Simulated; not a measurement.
Read the following structure.

```cif
data_structure
_symmetry_space_group_name_H-M 'P 1'
_symmetry_Int_Tables_number 1
_cell_length_a 3.1659
_cell_length_b 3.1659
_cell_length_c 5.3165
_cell_angle_alpha 90.000
_cell_angle_beta 90.000
_cell_angle_gamma 120.000
_cell_volume 46.15
loop_
_atom_site_label
_atom_site_type_symbol
_atom_site_fract_x
_atom_site_fract_y
_atom_site_fract_z
_atom_site_occupancy
Zn1 Zn 0.66667 0.33333 0.50581 1
Zn2 Zn 0.33333 0.66667 0.00581 1
O1 O 0.66667 0.33333 0.87450 1
O2 O 0.33333 0.66667 0.37450 1
```

### Work out the structure from the coordinates.

The structure is one of ZnO. It is primitive hexagonal, space group P6_3mc (No. 186). This arrangement goes by the name wurtzite. The cell comprises 2 formula units: 2 Zn, 2 O. Each Zn atom is coordinated by four O in a tetrahedral arrangement at 1.96 Å. O is coordinated by four Zn in a tetrahedral arrangement at 1.96 Å. The bonds build a three-dimensional framework.

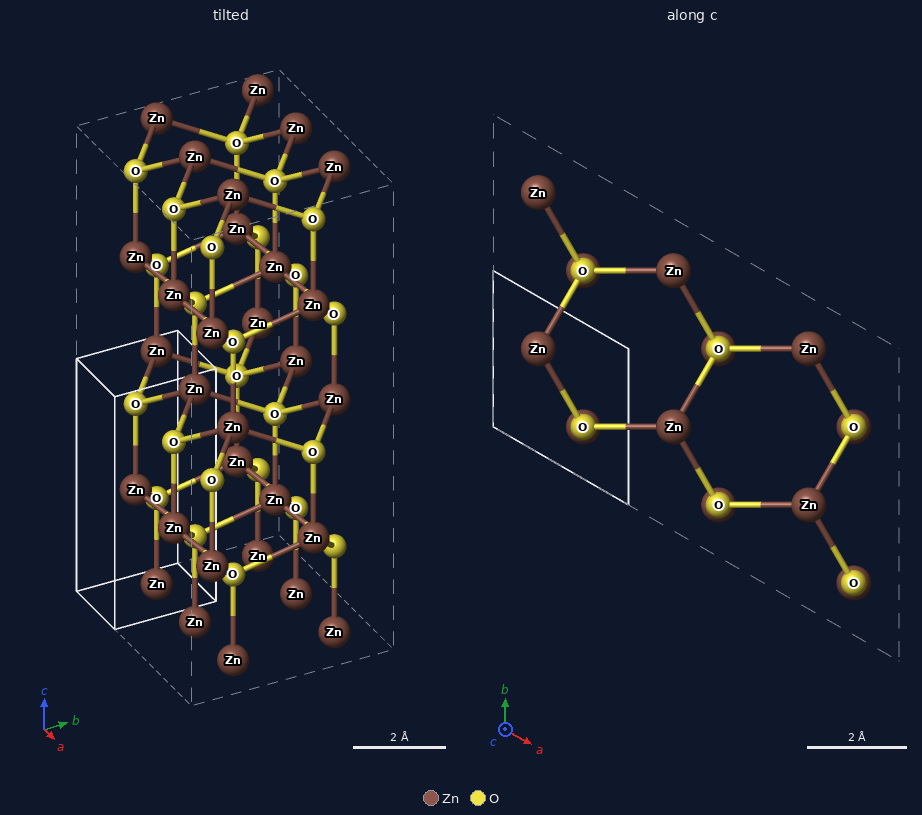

Drawn in the ball-and-stick manner and seen slightly off an axis and along the c axis. The drawing covers 3×2×2 cells, and the solid lines enclose one conventional unit cell. Colours: zinc brown, oxygen yellow.

Origin of the cell: a structure listed in the Materials Project. It was relaxed with DFT PBEsol, scalar-relativistic, plane waves, PAW under a constraint or pressure on the cell, so some stress remains.

Time and hardware: the PBEsol cell relaxation behind this (4 atoms in its input) needed 58 s of wall time on one thread of Arm Neoverse V1, with a peak memory of 0.33 GiB. Launch command: `dft run input.yaml --threads 1 --pin off --max-ram 2560MiB --backend cpu --events-out ev --progress --plain --runs-dir out`. The host was shared with other jobs. The program was a development build.
